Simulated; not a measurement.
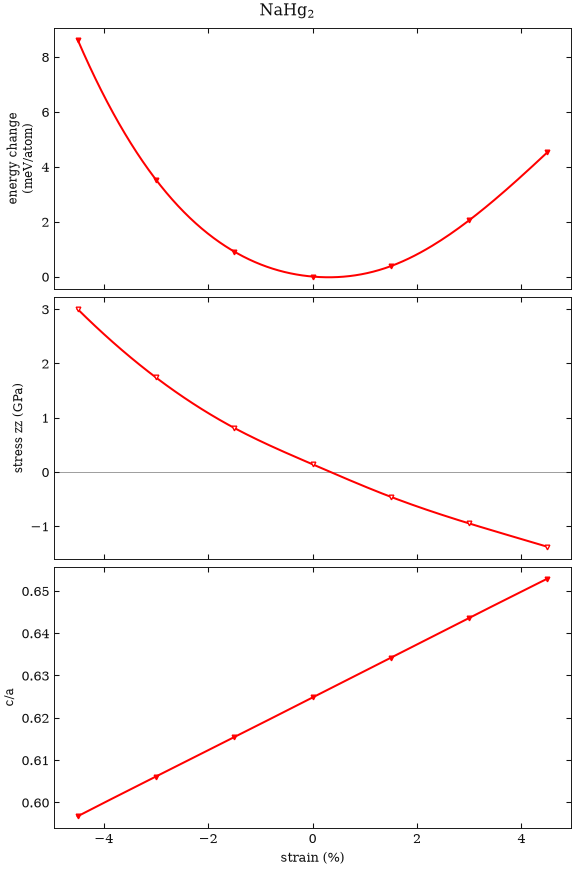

The figure shows the energy change, stress zz and c/a against strain for NaHg₂, space group P6/mmm (No. 191).

Cell as given: a = 5.052 Å, b = 5.052 Å, c = 3.157 Å, α = 90.00°, β = 90.00°, γ = 120.00°; 3 atoms.

Method: energy, stress and cell of a relaxed crystal along a series of strains, atoms and what the cell freedom names relaxed within the symmetry; stress is positive in compression; plane waves with PAW datasets, Γ-centred k mesh; energies extrapolated to zero smearing. Level: PBEsol, no spin polarisation.

| setting | value |
| --- | --- |
| wave cutoff | 420 eV |
| k mesh | 12×12×16 |
| occupations | Gaussian |
| smearing width | 0.1 eV |
| strain kind | stretch along c with a and b held |
| cell freedom | cell held, only c stretched |

The numbers behind the figure:

```tsv
strain (%)	energy change (meV/atom)	stress zz (GPa)	c/a
-4.5	8.63	3.00	0.5967
-3.0	3.53	1.74	0.6061
-1.5	0.91	0.81	0.6154
0.0	0.00	0.14	0.6248
1.5	0.38	-0.46	0.6342
3.0	2.05	-0.95	0.6436
4.5	4.53	-1.38	0.6529
```

Note: given cell holds a small stress on this mesh.

Timing: 7 timed runs behind this (PBEsol single point; inputs of 3 atoms) took 17 to 18 s of wall time each (median 17 s), on one thread of Arm Neoverse V1. Launch command: `dft run input.yaml --threads 1 --pin off --max-ram 2560MiB --backend cpu --events-out ev --progress --plain --runs-dir out`. The hosts were shared, and the program was a development build.
